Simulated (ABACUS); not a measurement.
**Geometry relaxation of PbSe (part 1 of 2)**

- system: PbSe (2 atoms in the cell)
- method: Kohn-Sham DFT of a periodic cell, BLYP, SPMS ONCV 1.0 PBE, no spin polarisation (ABACUS 3.10.1)

The structure derives from an entry of the Crystallography Open Database.

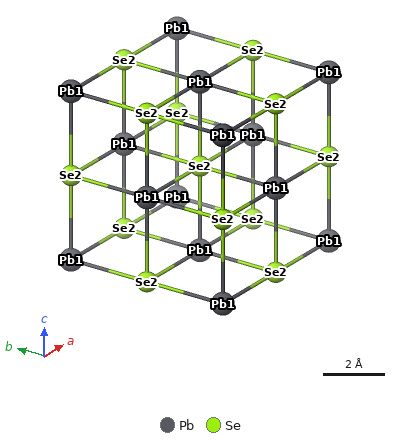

**Figure 1.** The input geometry (ball-and-stick view of the cell 4 times as large as that of the calculation, set on its symmetry axes, seen at an oblique angle; atoms are numbered from 1 in the order of the input).

**Input**
```python
"""Relaxation by an ASE optimiser with ABACUS as a small file-based calculator."""
import re
import subprocess
import numpy as np
from ase.calculators.calculator import Calculator, all_changes
from ase.filters import FrechetCellFilter
from ase.io import read
from ase.optimize import FIRE
from ase.stress import full_3x3_to_voigt_6_stress
from ase.units import Bohr, GPa

atoms = read("POSCAR")
atoms = atoms[(-atoms.numbers).argsort(kind="stable")]  # ABACUS lists atoms element by element
pseudo = {'Pb': '82_Pb_14_3.0_3.1_pbe_n_v1.0.upf', 'Se': '34_Se_16_1.9_2.1_pbe_n_v1.0.upf'}
orbital = {}
magmoms = None
kmesh = [6, 6, 6]
params = {
    'suffix': 'PbSe',
    'calculation': 'scf',
    'basis_type': 'pw',
    'pseudo_dir': './',
    'symmetry': 1,
    'dft_functional': 'GGA_X_B88+GGA_C_LYP',
    'ecutwfc': 87,
    'pseudo_rcut': 10,
    'nspin': 1,
    'nbands': 19,
    'ks_solver': 'dav',
    'smearing_method': 'fd',
    'smearing_sigma': 0.00367493,
    'scf_thr': 1e-08,
    'scf_nmax': 100,
    'mixing_type': 'broyden',
    'mixing_beta': 0.7,
    'cal_force': 1,
    'cal_stress': 1,
    'kpar': 4,
}


def write_input(atoms):
    symbols = atoms.get_chemical_symbols()
    elements = list(dict.fromkeys(symbols))
    lines = ["ATOMIC_SPECIES"] + [f"{e} {atoms.get_masses()[symbols.index(e)]:.4f} {pseudo[e]}" for e in elements]
    if orbital:
        lines += ["", "NUMERICAL_ORBITAL"] + [orbital[e] for e in elements]
    lines += ["", "LATTICE_CONSTANT", f"{1 / Bohr:.10f}", "", "LATTICE_VECTORS"]
    lines += [" ".join(f"{x:.10f}" for x in v) for v in atoms.cell]
    lines += ["", "ATOMIC_POSITIONS", "Direct"]
    for e in elements:
        lines += ["", e, "0.0", str(symbols.count(e))]
        for i, p in enumerate(atoms.get_scaled_positions(wrap=False)):
            if symbols[i] == e:
                mag = "" if magmoms is None else " mag " + " ".join(str(x) for x in (magmoms[i] if isinstance(magmoms[i], list) else [magmoms[i]]))
                lines.append(" ".join(f"{x:.10f}" for x in p) + " 1 1 1" + mag)
    open("STRU", "w").write("\n".join(lines) + "\n")
    open("KPT", "w").write("K_POINTS\n0\nGamma\n%d %d %d 0 0 0\n" % tuple(kmesh))
    open("INPUT", "w").write("INPUT_PARAMETERS\n" + "".join(f"{k:<20s}{v}\n" for k, v in params.items()))


class Abacus(Calculator):
    implemented_properties = ["energy", "free_energy", "forces", "stress"]

    def calculate(self, atoms=None, properties=("energy",), system_changes=all_changes):
        super().calculate(atoms, properties, system_changes)
        write_input(self.atoms)
        subprocess.run(['mpirun', '-np', '4', 'abacus'], check=True)
        log = open("OUT.PbSe/running_scf.log").read()
        if "charge density convergence is achieved" not in log:
            raise RuntimeError("SCF not converged")
        rows = lambda title, n: np.array([l.split()[-3:] for l in log.split(title)[-1].split("\n")[2:2 + n]], float)
        energy = float(re.findall(r"FINAL_ETOT_IS (\S+)", log)[-1])
        stress = -rows("TOTAL-STRESS", 3) / 10 * GPa  # ABACUS prints kbar, compression positive
        self.results = dict(energy=energy, free_energy=energy, forces=rows("TOTAL-FORCE", len(self.atoms)), stress=full_3x3_to_voigt_6_stress(stress))


atoms.calc = Abacus()
opt = FIRE(FrechetCellFilter(atoms), logfile="opt.log", trajectory="relax.traj")
print("optimiser converged:", opt.run(fmax=0.01, steps=60))
```

**File POSCAR**
```
PbSe
1.0
    0.0000000000      3.0606500000      3.0606500000
    3.0606500000      0.0000000000      3.0606500000
    3.0606500000      3.0606500000      0.0000000000
Pb Se
1 1
Direct
    0.0000000000      0.0000000000      0.0000000000
    0.5000000000      0.5000000000      0.5000000000
```

**File INPUT**
```
INPUT_PARAMETERS
suffix              PbSe
calculation         scf
basis_type          pw
pseudo_dir          ./
symmetry            1
dft_functional      GGA_X_B88+GGA_C_LYP
ecutwfc             87
pseudo_rcut         10
nspin               1
nbands              19
ks_solver           dav
smearing_method     fd
smearing_sigma      0.00367493
scf_thr             1e-08
scf_nmax            100
mixing_type         broyden
mixing_beta         0.7
cal_force           1
cal_stress          1
kpar                4
```

**File STRU**
```
ATOMIC_SPECIES
Pb 207.2000 82_Pb_14_3.0_3.1_pbe_n_v1.0.upf
Se 78.9710 34_Se_16_1.9_2.1_pbe_n_v1.0.upf

LATTICE_CONSTANT
1.8897261258

LATTICE_VECTORS
0.0000000000 3.1654694328 3.1654694328
3.1654694328 0.0000000000 3.1654694328
3.1654694328 3.1654694328 0.0000000000

ATOMIC_POSITIONS
Direct

Pb
0.0
1
0.0000000000 0.0000000000 -0.0000000000 1 1 1

Se
0.0
1
0.5000000000 0.5000000000 0.5000000000 1 1 1
```

**File KPT**
```
K_POINTS
0
Gamma
6 6 6 0 0 0
```

Hardware: 4 threads of AMD EPYC (Zen 5), 16 GiB of memory available, shared host.

Launched with:
```bash
OMP_NUM_THREADS=1 python run_abacus.py > log
```

**Log**
```
ABACUS v3.10.1

               Atomic-orbital Based Ab-initio Computation at UStc

 ------------------------------------------------------------------------------------

 READING GENERAL INFORMATION
                           global_out_dir = OUT.PbSe/
                           global_in_card = INPUT
                               pseudo_dir = ./
                              orbital_dir =
                                    DSIZE = 4
                                    GSIZE = 1

 READING UNITCELL INFORMATION
                                    ntype = 2
                  lattice constant (Bohr) = 1.88973
              lattice constant (Angstrom) = 1

 READING ATOM TYPE 1
                               atom label = Pb
                      L=0, number of zeta = 1
                      L=1, number of zeta = 1
                      L=2, number of zeta = 1
             number of atom for this type = 1

 READING ATOM TYPE 2
                               atom label = Se
                      L=0, number of zeta = 1
                      L=1, number of zeta = 1
                      L=2, number of zeta = 1
             number of atom for this type = 1

                        TOTAL ATOM NUMBER = 2
DIRECT COORDINATES
    atom                   x                   y                   z     mag                  vx                  vy                  vz
taud_Pb1            0.0000000000        0.0000000000        0.0000000000  0.0000        0.0000000000        0.0000000000        0.0000000000
taud_Se1            0.5000000000        0.5000000000        0.5000000000  0.0000        0.0000000000        0.0000000000        0.0000000000

                          Volume (Bohr^3) = 428.096
                             Volume (A^3) = 63.4372

 Lattice vectors: (Cartesian coordinate: in unit of a_0)
                   +0            +3.16547            +3.16547
             +3.16547                  +0            +3.16547
             +3.16547            +3.16547                  +0
 Reciprocal vectors: (Cartesian coordinate: in unit of 2 pi/a_0)
            -0.157954           +0.157954           +0.157954
            +0.157954           -0.157954           +0.157954
            +0.157954           +0.157954           -0.157954
 The esolver type has been set to : ksdft_pw

                PAO radial cut off (Bohr) = 10

 Read in pseudopotential file is 82_Pb_14_3.0_3.1_pbe_n_v1.0.upf
                     pseudopotential type = NC
          exchange-correlation functional = PBE
                 nonlocal core correction = 1
                        valence electrons = 14
                                     lmax = 2
                           number of zeta = 3
                     number of projectors = 6
                           L of projector = 0
                           L of projector = 0
                           L of projector = 1
                           L of projector = 1
                           L of projector = 2
                           L of projector = 2
 XC functional updated to : GGA_X_B88+GGA_C_LYP
          exchange-correlation functional = GGA_X_B88+GGA_C_LYP
                PAO radial cut off (Bohr) = 10

 Read in pseudopotential file is 34_Se_16_1.9_2.1_pbe_n_v1.0.upf
                     pseudopotential type = NC
          exchange-correlation functional = PBE
                 nonlocal core correction = 1
                        valence electrons = 16
                                     lmax = 2
                           number of zeta = 3
                     number of projectors = 6
                           L of projector = 0
                           L of projector = 0
                           L of projector = 1
                           L of projector = 1
                           L of projector = 2
                           L of projector = 2
 XC functional updated to : GGA_X_B88+GGA_C_LYP
          exchange-correlation functional = GGA_X_B88+GGA_C_LYP
     initial pseudo atomic orbital number = 18

 SETUP THE ELECTRONS NUMBER
            electron number of element Pb = 14
      total electron number of element Pb = 14
            electron number of element Se = 16
      total electron number of element Se = 16
            AUTOSET number of electrons:  = 30
                           occupied bands = 15
                                   NBANDS = 19
                                   NLOCAL = 18

%%%%%%%%%%%%%%%%%%%%%%%%%%%%%%%%%%%%%%%%%%%%%%%%%%%%%%%%%%%%%%%%%%%%%%%%%%%%%%%%%%%%%%%%%%%%%%%%%%%%%%%%%%
 Warning: the number of valence electrons in pseudopotential > 4 for Pb: [Xe] 4f14 5d10 6s2 6p2
 Warning: the number of valence electrons in pseudopotential > 6 for Se: [Ar] 3d10 4s2 4p4
 Pseudopotentials with additional electrons can yield (more) accurate outcomes, but may be less efficient.
 If you're confident that your chosen pseudopotential is appropriate, you can safely ignore this warning.
%%%%%%%%%%%%%%%%%%%%%%%%%%%%%%%%%%%%%%%%%%%%%%%%%%%%%%%%%%%%%%%%%%%%%%%%%%%%%%%%%%%%%%%%%%%%%%%%%%%%%%%%%%

 SETUP THE PLANE WAVE BASIS
 energy cutoff for charge/potential (unit:Ry) = 348
            fft grid for charge/potential = [ 54, 54, 54 ]
                        fft grid division = [ 1, 1, 1 ]
        big fft grid for charge/potential = [ 54, 54, 54 ]
                                     nbxx = 157464
                                     nrxx = 157464

 SETUP PLANE WAVES FOR CHARGE/POTENTIAL
                    number of plane waves = 47183
                         number of sticks = 1723

 PARALLEL PW FOR CHARGE/POTENTIAL
     PROC   COLUMNS(POT)             PW
        1           1723          47183
 --------------- sum -------------------
        1           1723          47183
                            number of |g| = 424
                                  max |g| = 31.4365
                                  min |g| = 0

----------- Double Check Mixing Parameters Begin ------------
mixing_type: broyden
mixing_beta: 0.7
mixing_gg0: 1
mixing_gg0_min: 0.1
mixing_ndim: 8
----------- Double Check Mixing Parameters End ------------

 LATTICE VECTORS: (CARTESIAN COORDINATE: IN UNIT OF A0)
                   +0            +3.16547            +3.16547
             +3.16547                  +0            +3.16547
             +3.16547            +3.16547                  +0
                       right hand lattice = 1
                                   NORM_A = 4.47665
                                   NORM_B = 4.47665
                                   NORM_C = 4.47665
                           ALPHA (DEGREE) = 60
                           BETA  (DEGREE) = 60
                           GAMMA (DEGREE) = 60

 The lattice vectors have been changed (STRU_SIMPLE.cif)

(for optimal symmetric configuration:)
                             BRAVAIS TYPE = 3
                     BRAVAIS LATTICE NAME = 03. Cubic F (face-centered)
                                    ibrav = 3
                                    IBRAV = 3
                                  BRAVAIS = FACE CENTERED CUBIC
                       LATTICE CONSTANT A = 6.33094
Original cell was already a primitive cell.
                        ROTATION MATRICES = 48
              PURE POINT GROUP OPERATIONS = 48
                   SPACE GROUP OPERATIONS = 48
                              POINT GROUP = O_h
               POINT GROUP IN SPACE GROUP = O_h

 SETUP K-POINTS
                                    nspin = 1
                   Input type of k points = Monkhorst-Pack(Gamma)
                                   nkstot = 216
                       right hand lattice = 1
(for reciprocal lattice: )
                             BRAVAIS TYPE = 2
                     BRAVAIS LATTICE NAME = 02. Cubic I (body-centered)
                                    ibrav = 2
                       right hand lattice = 1
(for k-lattice: )
                             BRAVAIS TYPE = 2
                     BRAVAIS LATTICE NAME = 02. Cubic I (body-centered)
                                    ibrav = 2
                       right hand lattice = 1
                        ROTATION MATRICES = 48
                               nkstot_ibz = 16
K-POINTS REDUCTION ACCORDING TO SYMMETRY
     IBZ    DIRECT_X    DIRECT_Y    DIRECT_Z  WEIGHT  ibz2bz
       1  0.00000000  0.00000000  0.00000000  0.0046       0
       2  0.16666667  0.16666667  0.16666667  0.0370       1
       3  0.33333333  0.33333333  0.33333333  0.0370       2
       4  0.50000000  0.50000000  0.50000000  0.0185       3
       5  0.16666667  0.16666667  0.00000000  0.0278       7
       6  0.33333333  0.33333333  0.16666667  0.1111       8
       7  0.50000000  0.50000000  0.33333333  0.1111       9
       8  0.50000000  0.33333333  0.33333333  0.1111      10
       9  0.33333333  0.16666667  0.16666667  0.0556      11
      10  0.33333333  0.33333333  0.00000000  0.0278      14
      11  0.50000000  0.50000000  0.16666667  0.1111      15
      12 -0.33333333  0.33333333  0.33333333  0.0556      16
      13  0.50000000  0.50000000  0.00000000  0.0139      21
      14  0.50000000  0.33333333  0.16666667  0.1111      51
      15  0.50000000  0.33333333 -0.33333333  0.1111      52
      16  0.50000000  0.33333333 -0.16666667  0.0556      58

                               nkstot now = 16
[... K-POINTS DIRECT COORDINATES: 16 rows ...]

           k-point number in this process = 4
       minimum distributed K point number = 4
[... stars of the k points ...]

[... K-POINTS CARTESIAN COORDINATES: 4 rows ...]

[... K-POINTS DIRECT COORDINATES: 4 rows ...]

 SETUP PLANE WAVES FOR WAVE FUNCTIONS
     energy cutoff for wavefunc (unit:Ry) = 87
              fft grid for wave functions = [ 54, 54, 54 ]
                    number of plane waves = 6735
                         number of sticks = 475

 PARALLEL PW FOR WAVE FUNCTIONS
     PROC   COLUMNS(POT)             PW
        1            475           6735
 --------------- sum -------------------
        1            475           6735

 SETUP NONLOCAL PSEUDOPOTENTIALS IN PLANE WAVE BASIS
 Pb non-local projectors:
 projector 1 L=0
 projector 2 L=0
 projector 3 L=1
 projector 4 L=1
 projector 5 L=2
 projector 6 L=2
 Se non-local projectors:
 projector 1 L=0
 projector 2 L=0
 projector 3 L=1
 projector 4 L=1
 projector 5 L=2
 projector 6 L=2
      TOTAL NUMBER OF NONLOCAL PROJECTORS = 36

 Init Non-Local PseudoPotential table :
 Init Non-Local-Pseudopotential done.

                                     npwx = 5961

 Make real space PAO into reciprocal space.
       max mesh points in Pseudopotential = 1001
     dq(describe PAO in reciprocal space) = 0.01
                                    max q = 1124

 number of pseudo atomic orbitals for Pb is 3
WARNING: norm of atomic wavefunction # 3 of atomic type Pb is 0.999464, renormalized

 number of pseudo atomic orbitals for Se is 3
WARNING: norm of atomic wavefunction # 3 of atomic type Se is 0.999991, renormalized

 -------------------------------------------
 SELF-CONSISTENT
 -------------------------------------------
                                 init_chg = atomic

 PW ALGORITHM --------------- ION=   1  ELEC=   1--------------------------------

 Notice: Threshold on eigenvalues was too large.
 hsover_error=0.3 > DRHO=0.132505
 Origin diag ethr = 0.01
 New diag ethr = 0.000441682

 Density error is 0.130557509641
                          Error Threshold = 0.000441682453328
----------------------------------------------------------
     Energy           Rydberg                 eV
----------------------------------------------------------
 E_KohnSham     -354.7299148675      -4826.3480932523
 E_Harris       -351.9780781990      -4788.9074345956
 E_Fermi        0.6684644629         9.0949256059
----------------------------------------------------------

 PW ALGORITHM --------------- ION=   1  ELEC=   2--------------------------------

 Density error is 0.0306123018554
                          Error Threshold = 0.000435191698802
----------------------------------------------------------
     Energy           Rydberg                 eV
----------------------------------------------------------
 E_KohnSham     -354.7658391518      -4826.8368682156
 E_Harris       -356.6496139988      -4852.4669398843
 E_Fermi        0.6959296586         9.4686087637
----------------------------------------------------------

 PW ALGORITHM --------------- ION=   1  ELEC=   3--------------------------------

 Density error is 0.000771815245811
                          Error Threshold = 0.000102041006185
----------------------------------------------------------
     Energy           Rydberg                 eV
----------------------------------------------------------
 E_KohnSham     -354.7730464732      -4826.9349288544
 E_Harris       -354.6859119596      -4825.7494029769
 E_Fermi        0.6863768666         9.3386363608
----------------------------------------------------------

 PW ALGORITHM --------------- ION=   1  ELEC=   4--------------------------------

 Density error is 3.317972851e-05
                          Error Threshold = 2.57271748604e-06
----------------------------------------------------------
     Energy           Rydberg                 eV
```
